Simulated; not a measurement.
# Run report: SiO2, band-structure calculation (part 1 of 2)

- system: SiO2 (I-4m2, 15 atoms in the cell)
- method: DFT, PBE0, plane waves, PAW, no spin polarisation

The structure derives from a Materials Project entry. The geometry comes from this level: r2SCAN.

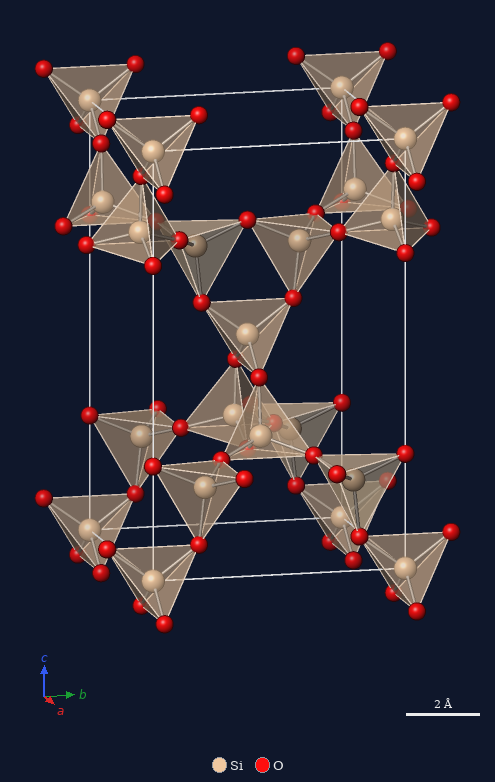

**Figure 1.** The structure (polyhedral view of the cell 2 times as large as that of the calculation, set on its symmetry axes, seen slightly off an axis; polyhedra are completed across the faces of the cell). An atom can appear more than once, as a periodic image.

The input:
```yaml
crystal:
  lattice:
    - [-3.5951982869, 3.5951982869, 6.0626238898]
    - [3.5951982869, -3.5951982869, 6.0626238898]
    - [3.5951982869, 3.5951982869, -6.0626238898]
  atoms:
    - { symbol: Si, position: [0.0, 0.0, 0.0] }
    - { symbol: Si, position: [0.7878415122, 0.9937289942, 0.2058874819] }
    - { symbol: Si, position: [0.0062710058, 0.2121584878, 0.7941125181] }
    - { symbol: Si, position: [0.4180459697, 0.2121584878, 0.2058874819] }
    - { symbol: Si, position: [0.7878415122, 0.5819540303, 0.7941125181] }
    - { symbol: O, position: [0.2607671545, 0.0790064752, 0.1817606793] }
    - { symbol: O, position: [0.9209935248, 0.1027542041, 0.1817606793] }
    - { symbol: O, position: [0.9209935248, 0.7392328455, 0.8182393207] }
    - { symbol: O, position: [0.8972457959, 0.0790064752, 0.8182393207] }
    - { symbol: O, position: [0.7335628256, 0.7335628256, 0.0] }
    - { symbol: O, position: [0.2664371744, 0.2664371744, 0.0] }
    - { symbol: O, position: [0.5665608491, 0.0665608491, 0.1331216983] }
    - { symbol: O, position: [0.9334391509, 0.0665608491, 0.5] }
    - { symbol: O, position: [0.5665608491, 0.4334391509, 0.5] }
    - { symbol: O, position: [0.9334391509, 0.4334391509, 0.8668783017] }
kpoints:
  mp_grid: { grid: [4, 4, 4] }
  band_path:
    path:
      - [0.0, 0.0, 0.0]
      - [0.0, 0.0, 0.5]
      - [0.25, 0.25, 0.25]
      - [0.0, 0.5, 0.0]
      - [0.5, 0.5, -0.5]
      - [0.3379152979, 0.6620847021, -0.3379152979]
      - [-0.3379152979, 0.3379152979, 0.3379152979]
      - [-0.1758305957, 0.1758305957, 0.5]
      - [0.5, 0.5, -0.1758305957]
    npoints: 1
hamiltonian:
  xc: pbe0
scf:
  occupations: { method: fixed }
  n_extra_bands: 7
output:
  forces: true
  stress: true
  eigenvalues: true
  write_density: true
  write_potential: true
  elf: true
  volumetric_format: npy
```

Run on 1 × NVIDIA H100 80GB HBM3, 2 threads of AMD EPYC (Zen 3), 1656 GiB of memory available, shared host.

Output:
```
Warning: output.stress: scf.convergence.dr2_threshold = 1e-7 eV (the SCF's general default) is looser than the 1.5e-9 eV advised for a printed stress (1e-10 eV for each atom of the cell: 15). What an SCF threshold leaves in a stress goes as its square root, and in the free energy as the threshold itself, and one threshold admits the most on a small cell: of the crystals measured, under no hybrid functional and no lock of the moments, on runs that ended without the residual-converged pass, on stresses that held no estimate of that error, the worst erred by over 100 MPa in a component at 1e-7 eV an atom and by under 5 at 1e-10. Set scf.convergence.dr2_threshold to 1.5e-9 eV or tighter. The threshold is an SCF's pass mark: one that does not reach it within its budget of iterations ends unconverged, or closes short of it on a stop that the run arms, and scf.convergence.dr2_threshold's page says what that costs each kind of run
Warning: output.stress: scf.exx.energy_threshold = 1e-6 eV is looser than the 1.5e-7 eV advised for a stress under a hybrid functional (1e-8 eV for each atom of the cell: 15). Every SCF of the exchange loop can meet its threshold on dr2 while the loop round them stops early: no threshold on dr2 bounds what that leaves in the stress. Set scf.exx.energy_threshold to 1.5e-7 eV or tighter. The threshold is the loop's pass mark: a loop that does not reach it within its budget of cycles ends unconverged, and scf.exx.energy_threshold's page has the law
scf.n_extra_bands = 7 over 40 filled bands (N_el = 80.0): the run solves 47 bands
Engine: dft, x86_64-unknown-linux-gnu
Pseudopotentials: kind: paw
Pseudopotential: Si, paw, valence charge 4, recommended cutoff 420 eV (normal), Si.paw
Pseudopotential: O, paw, valence charge 6, recommended cutoff 420 eV (normal), O.paw
Functional definition: PBE0
  parameter a = 0.25
  parameter kappa = 0.804
  parameter beta = 0.06672455060314922
  exchange = (1 - a)*pbe_x(kappa = kappa, mu = beta*pi^2/3) + a*exact_x
  correlation = pbe_c(beta = beta)
davidson cushion auto → on  (no smearing: the cushion is to keep the highest requested band from converging to the state above it; pin scf.eigensolver.cushion to override)
Crystal: 15 atoms, lattice volume = 313.449 Å³
Basis set: ecut = 420 eV, 6125 PW (Γ), exchange–correlation on 108×108×108 points (8 copies of the dense FFT grid, shifted against one another)
Bands: 47, of which v1, the nominal top of the filled ones, is band 40 counted from 1 (39 counted from 0)
Symmetry: 8 space group operations
Space group: I-4m2 (ITA 119), of the structure as read, at distance tolerance 6.8e-5 Å
k-points: 13 of 64 (time reversal used)
Non-local potential: Si, projectors of the file, l = 0: 2, l = 1: 2, l = 2: 2
Non-local potential: O, projectors of the file, l = 0: 2, l = 1: 2, l = 2: 1
PAW form: soft (Blöchl's): semilocal exchange-correlation on the pseudo side does not see the compensation charge
PAW frozen core: Si, regenerated for the run's functional, and the local potential with it (the file was generated under x = pbe(κ = 0.804, μ = 0.2195149727645171), c = pbe(β = 0.06672455060314922))
PAW frozen core: O, regenerated for the run's functional, and the local potential with it (the file was generated under x = pbe(κ = 0.804, μ = 0.2195149727645171), c = pbe(β = 0.06672455060314922))
PAW one-centre angular grid: Si, 110 points (default); XC on 64 Gauss nodes
PAW one-centre angular grid: O, 110 points (default); XC on 64 Gauss nodes
Initial density: superposition of atomic densities (neutral atoms: chi_scale 0, normalization atom), corrected by the library's trained network
Initial wavefunctions: pseudopotential atomic-orbital guess
Functional: x = pbe(κ = 0.804, μ = 0.2195149727645171), c = pbe(β = 0.06672455060314922), warm-up for x = 0.75 pbe(κ = 0.804, μ = 0.2195149727645171) + 0.25 exact, c = pbe(β = 0.06672455060314922)
SCF iter   1: F=—  HF=-8870.039805 eV  |F-HF|=—  |Δ(HF+E_count)|=         —  Δρ=2.18e-3  dr2=1.45e-2  ethr=1.77e-3  ⟨swp⟩=11.1  Hψ=3483  notcnv=0
preconditioner: auto → none  [insulator: Δε(μ)=5.757 eV  Ē_g=15.325 eV  n_scr=60 (ndim 8)  ℏωp=18.8 eV  f_vac=0.438]
SCF iter   2: F=-8870.049431 eV  HF=-8870.048904 eV  |F-HF|=5.27e-4  |Δ(HF+E_count)|=   9.10e-3  Δρ=1.11e-3  dr2=2.19e-3  ethr=1.81e-5  ⟨swp⟩=6.8  Hψ=2158  notcnv=0  defer=7
SCF 1 stopped early in 2 iterations: F = -8870.049431 eV  dr2 = 2.19e-3
  greatest PAW one-centre occupation: 0.863 electrons in one spin orbital (limit 2), on the O atom at site 8 (counted from 0), in its partial waves of l = 0
Initial density: handed on by an earlier stage of this run
Initial wavefunctions: those handed on with the density
Functional: x = 0.75 pbe(κ = 0.804, μ = 0.2195149727645171) + 0.25 exact, c = pbe(β = 0.06672455060314922)
Exchange kernel: α = 0.2500, full range, Wigner–Seitz truncation, v(0) = 25579.1637 eV·Å³, q-mesh 4×4×4, nearest image of the exchange supercell L = 28.76 Å, pair-density grid 32×32×32, without the augmentation charges, whose exchange is taken in its separable form by FFT convolution over the k-point mesh (sized by the pseudopotential files, 45×45×40 at the most), smooth part of the exact exchange by density-matrix convolution in up to 7.79 GiB of GPU memory as planned if the GPU has room (build and FFT work areas not counted)
Frozen-core exchange: fock
SCF iter   1: F=—  HF=-8873.532731 eV  |F-HF|=—  |Δ(HF+E_count)|=         —  Δρ=5.17e-3  dr2=6.68e-2  ethr=2.74e-5  ⟨swp⟩=9.9  Hψ=2971  notcnv=0
preconditioner: auto → none  [insulator: Δε(μ)=8.288 eV  Ē_g=18.436 eV  n_scr=60 (ndim 8)  ℏωp=18.8 eV  f_vac=0.436]
SCF iter   2: F=—  HF=-8873.511748 eV  |F-HF|=—  |Δ(HF+E_count)|=   2.10e-2  Δρ=2.82e-3  dr2=1.10e-2  ethr=2.74e-5  ⟨swp⟩=4.0  Hψ=1929  notcnv=0
SCF iter   3: F=—  HF=-8873.542605 eV  |F-HF|=—  |Δ(HF+E_count)|=   3.09e-2  Δρ=1.32e-3  dr2=4.95e-3  ethr=9.92e-6  ⟨swp⟩=4.6  Hψ=1946  notcnv=0
iter 4 solved again at ethr=1.12e-7 eV; its pass at ethr=6.02e-6 eV (dr2=8.93e-5 eV) is discarded
SCF iter   4: F=—  HF=-8873.541009 eV  |F-HF|=—  |Δ(HF+E_count)|=   1.60e-3  Δρ=2.11e-4  dr2=1.61e-4  ethr=1.12e-7  ⟨swp⟩=3.9  Hψ=3318  notcnv=0
SCF iter   5: F=—  HF=-8873.541684 eV  |F-HF|=—  |Δ(HF+E_count)|=   6.75e-4  Δρ=2.15e-4  dr2=1.33e-4  ethr=1.08e-7  ⟨swp⟩=5.9  Hψ=2320  notcnv=0
SCF iter   6: F=-8873.541641 eV  HF=-8873.541644 eV  |F-HF|=2.91e-6  |Δ(HF+E_count)|=   3.98e-5  Δρ=4.27e-5  dr2=6.91e-6  ethr=1.08e-7  ⟨swp⟩=3.8  Hψ=1943  notcnv=0
SCF 2 stopped early in 6 iterations: F = -8873.541641 eV  dr2 = 6.91e-6
  Residual-converged pass: ⟨swp⟩=4.0  Hψ=2230  notcnv=0  max |occ|·‖R‖ = 6.0e-6 eV (tolerance 6.7e-6 eV)  dr2=7.23e-6  dr2_onsite=3.03e-7  max |Δocc| = 0.0e0
  greatest PAW one-centre occupation: 0.867 electrons in one spin orbital (limit 2), on the O atom at site 8 (counted from 0), in its partial waves of l = 0
hybrid outer 1: dexx = +3.781e-2 eV, tail = 6.50e-5 eV
Exchange kernel: α = 0.2500, full range, Wigner–Seitz truncation, v(0) = 25579.1637 eV·Å³, q-mesh 4×4×4, nearest image of the exchange supercell L = 28.76 Å, pair-density grid 32×32×32, without the augmentation charges, whose exchange is taken in its separable form by FFT convolution over the k-point mesh (sized by the pseudopotential files, 45×45×40 at the most), smooth part of the exact exchange by density-matrix convolution in up to 7.79 GiB of GPU memory as planned if the GPU has room (build and FFT work areas not counted)
Frozen-core exchange: fock
SCF iter   1: F=—  HF=-8873.541877 eV  |F-HF|=—  |Δ(HF+E_count)|=         —  Δρ=4.21e-5  dr2=2.64e-6  ethr=4.06e-7  ⟨swp⟩=5.9  Hψ=1533  notcnv=0
preconditioner: auto → none  [insulator: Δε(μ)=8.238 eV  Ē_g=18.389 eV  n_scr=60 (ndim 8)  ℏωp=18.8 eV  f_vac=0.441]
SCF iter   2: F=—  HF=-8873.541878 eV  |F-HF|=—  |Δ(HF+E_count)|=   1.23e-6  Δρ=2.16e-5  dr2=1.23e-6  ethr=2.85e-9  ⟨swp⟩=5.2  Hψ=2448  notcnv=0
SCF iter   3: F=—  HF=-8873.541878 eV  |F-HF|=—  |Δ(HF+E_count)|=   2.70e-7  Δρ=4.08e-6  dr2=1.17e-7  ethr=1.09e-9  ⟨swp⟩=3.0  Hψ=1777  notcnv=0
SCF iter   4: F=—  HF=-8873.541879 eV  |F-HF|=—  |Δ(HF+E_count)|=   9.98e-7  Δρ=7.89e-6  dr2=1.48e-7  ethr=3.36e-11  ⟨swp⟩=7.7  Hψ=2767  notcnv=0  defer=61
SCF iter   5: F=—  HF=-8873.541879 eV  |F-HF|=—  |Δ(HF+E_count)|=   4.87e-8  Δρ=1.04e-6  dr2=3.68e-9  ethr=3.36e-11  ⟨swp⟩=5.8  Hψ=2363  notcnv=0  defer=5
SCF iter   6: F=-8873.541879 eV  HF=-8873.541879 eV  |F-HF|=4.18e-11  |Δ(HF+E_count)|=  5.28e-10  Δρ=1.51e-7  dr2=1.40e-9  ethr=2.60e-12  ⟨swp⟩=3.2  Hψ=1781  notcnv=0
SCF 3 converged in 6 iterations: F = -8873.541879 eV  dr2 = 1.40e-9
  Residual-converged pass: ⟨swp⟩=3.0  Hψ=1319  notcnv=0  max |occ|·‖R‖ = 1.1e-6 eV (tolerance 1.2e-6 eV)  dr2=1.41e-9  dr2_onsite=7.17e-12  max |Δocc| = 0.0e0
  greatest PAW one-centre occupation: 0.867 electrons in one spin orbital (limit 2), on the O atom at site 6 (counted from 0), in its partial waves of l = 0
```

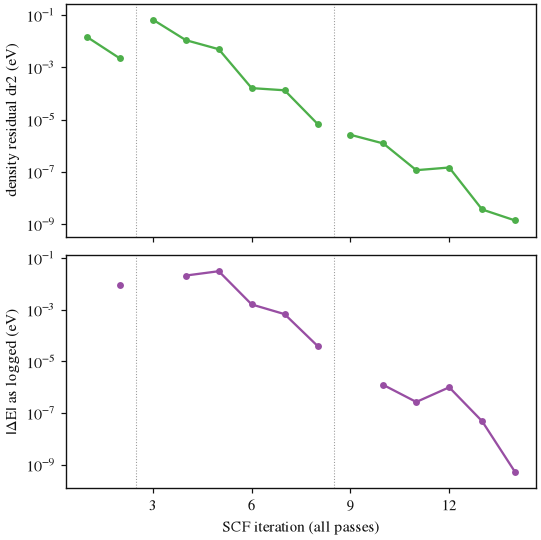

**Figure 2.** Convergence of the self-consistent field: density residual dr2 and size of the energy change against the SCF iteration. The run starts with a semilocal functional; after that each stretch between dotted lines is one SCF of the hybrid functional between two exact rebuilds of the exchange operator by the outer loop. Early passes are stopped at a loose threshold. The passes take 2, 6 and 6 iterations.

```
hybrid outer 2: dexx = +1.157e-6 eV, tail = 1.75e-8 eV, Δε = 1.19e-3 eV (about 2.36e-5 eV left of the loop's levels), ΔF = 5.15e-3 eV/Å (tail 4.85e-4)
NSCF: frozen V_eff on 9 k-points
WARN: The output density's exchange-correlation potential varies sharply where the density is thin. Do not read a vacuum level from v_tot or v_xc, or from such a field of the output density. On a cell that repeats whose density bears no net charge and no dipole along the vacuum's axis use v_es (v_loc + v_h of the components); under efield.dipole_correction with no amplitude use v_es + v_field, which holds any external_charges[].barrier, or the levels of the report's work_function block, which leave it out; under a non-zero efield.amplitude the vacuum is tilted and has no level; on a cell that repeats and bears such a dipole with no correction it is tilted too, and efield.dipole_correction with no amplitude gives each side of its ramp a level where efield: is served; in a cell that repeats whose density bears a net charge (total_charge, or a fill off its count) it is curved and has none; of a slab under crystal.periodic whose density bears no net charge use v_es, which has a level on each side, short of where the two are joined; of another it falls or rises all the way out and has none; of a slab beside external_charges read slab_vacuum_level instead, which it has where they leave it neutral. The grid or the basis barely resolves most such structure, and the values can differ between equally converged runs; as a rule a tighter scf.convergence.dr2_threshold does not remove it. Where the density itself ripples (under the LDA too) a higher basis.ecutwfc lessens it. The files hold the spikes' plane waves up to the density's cutoff. Files: v_tot_of_output_density and the like, and their columns of v_z.tsv (output.write_potential); v_xc_of_output_density and the like, and their columns of v_comp_z.tsv (output.write_potential_components). Measured: with its Gaussian average of σ = 0.25 Å subtracted twice, the exchange-correlation potential is over 0.1 eV at 4917 of the grid points where the equally averaged density (valence and model cores) is under 1e-3 e/Å³, and 1.14 eV at the most among them, at an averaged density of 1.0e-4 e/Å³. The input density's (outcome.potential() and, of a run that writes arrays, v_tot and v_xc) is over 0.1 eV, so measured, at 4917 points of its own thin density, 1.14 eV at the most. See output.write_potential in the manual, Limitations
hybrid SCF converged: 2 outer / 12 inner (+2 warm-up), last move |dexx| = 1.16e-6 eV, tail = 1.75e-8 eV
Stability not checked: this state was not tested for a lower state beside it, because the functional holds exact exchange (a hybrid, or Hartree-Fock), whose exchange loop this test does not read (fock_operator; see scf.lower_state_search)
Free energy (F): -8873.541879 eV
Frozen-core exchange: fock
Harris-Foulkes:  -8873.541879 eV  (|F-HF|=4.18e-11)
Internal energy: -8873.541879 eV  (E = F + TS)
E sigma→0 (E₀):  -8873.541879 eV
Fermi energy:    -3.351587 eV
--- Per-component energies (eV) ---
  E_band       = -852.781564
  E_kinetic    = 2023.781665
  E_local      = -8538.326856  (includes V_loc(G=0)·N_el)
  E_nonlocal   = 588.321412
  E_hartree    = 3414.564955
  E_xc         = -789.687136
  E_vxc        = -917.127820  (∫ρ·V_xc dr)
  E_exx        = -263.640483  (= α·E_x^exact, valence–valence)
  E_paw        = -4129.137206  (= ΣΔE_a)
  E_vpaw       = -311.304445  (= ΣTr[D̂ρ^β])
  E_aug_tail   = 0.025794  (compensation charges beyond the density's cutoff)
  E_ewald      = -1178.907827
  E_core_change = -0.536197  (= ΣΔE_core)
  E_smearing   = -0.000000  (= −TS)
  E_closure    = -0.000001  (closes the sum)
  Σ components = -8873.541879   (vs F -8873.541879, Δ=0.00e0)
--- Forces (eV/Å), atoms counted from 1 ---
  atom   1  Si     0.00000000     0.00000000    -0.00000000
  atom   2  Si    -0.00988431    -0.00000000    -0.00090036
  atom   3  Si     0.00000000     0.00988431     0.00090036
  atom   4  Si     0.00000000    -0.00988431     0.00090036
  atom   5  Si     0.00988431     0.00000000    -0.00090036
  atom   6  O     -0.00000000    -0.04610903     0.02413739
  atom   7  O     -0.04610903     0.00000000    -0.02413739
  atom   8  O      0.04610903     0.00000000    -0.02413739
  atom   9  O     -0.00000000     0.04610903     0.02413739
  atom  10  O     -0.00000000     0.00000000     0.04923171
  atom  11  O      0.00000000     0.00000000    -0.04923171
  atom  12  O      0.01884923     0.01884923     0.00000000
  atom  13  O      0.01884923    -0.01884923     0.00000000
  atom  14  O     -0.01884923     0.01884923     0.00000000
  atom  15  O     -0.01884923    -0.01884923     0.00000000
  max |Σ_I F_I| component: 1.39e-17 eV/Å
--- Stress (GPa, compression-positive) ---
       -0.236614       0.000000       0.000000
        0.000000      -0.236614       0.000000
        0.000000       0.000000      -0.280123
  P = ⅓ Tr σ = -0.2511 GPa (-2.511 kbar)
--- Band table (eV; the first three rows and the last of 13) ---
```

The PBE0 single point behind this (15 atoms in its input) needed 2 min (wall time) on one NVIDIA H100 GPU, with 2 threads of AMD EPYC 7R13 (Zen 3). The machine was shared with other jobs. The program was a development build.
